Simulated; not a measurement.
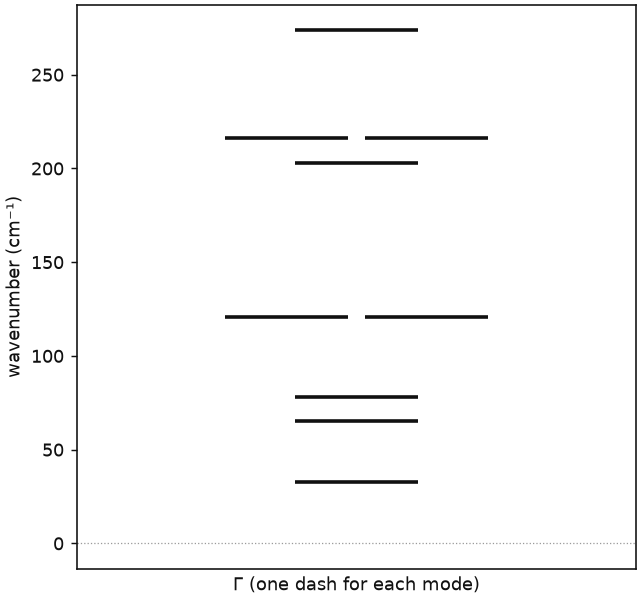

The picture above shows the zone-centre optical phonon frequencies (the three acoustic modes are left out) for SnS, space group Cmcm (No. 63).

Structure:
```
CELL_PARAMETERS angstrom
1.95932 -5.35443 0.00000
1.95932 5.35443 0.00000
0.00000 0.00000 3.91318
ATOMIC_POSITIONS crystal
Sn 0.88251 0.11749 0.25000
Sn 0.11749 0.88251 0.75000
S 0.64259 0.35741 0.25000
S 0.35741 0.64259 0.75000
```

Method: harmonic phonon frequencies at the zone centre with atoms at rest in the given cell, without the long-range term of polar modes, the three translations left out, imaginary frequencies are negative; plane waves with PAW datasets, Γ-centred k mesh. Level: PBE with D3(BJ), no spin polarisation.

- wave cutoff: 420 eV
- k mesh: 12×12×12
- occupations: Gaussian
- smearing width: 0.02 eV
- pressure: 8 GPa
- phonon method: linear response

This calculation gives: highest mode 273.7 cm⁻¹ and lowest optical mode 32.5 cm⁻¹.

Now the cell is compressed by 13.5 % in volume, to 17.75 Å³/atom, with shape and atoms relaxed (pressure 25 GPa against 8). What happens?

The highest mode rises from 273.7 to 338.2 cm⁻¹ (+24 %) and the lowest optical mode rises from 32.5 to 42.3 cm⁻¹ (+30 %). The shift of the highest mode amounts to a Grüneisen parameter of 1.46.

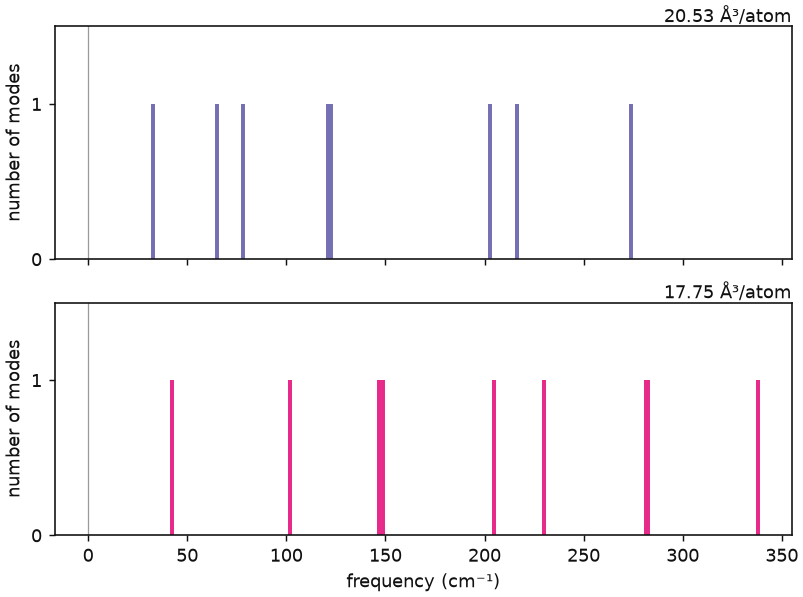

The two results together.

For both, limits of the calculation: metal sensitive to the k mesh; narrow smearing for a metal.

Run times: of two timed runs behind this (PBE+D3(BJ) phonon), the shorter needed 60 s of wall time and the longer 80 s, on 2 threads of AMD EPYC 9R45 (Zen 5). Launch command: `dft run input.yaml --threads 2 --pin off --max-ram 7168MiB --backend cpu --events-out ev --progress --plain --runs-dir out`. The hosts were shared, and the program was a development build.
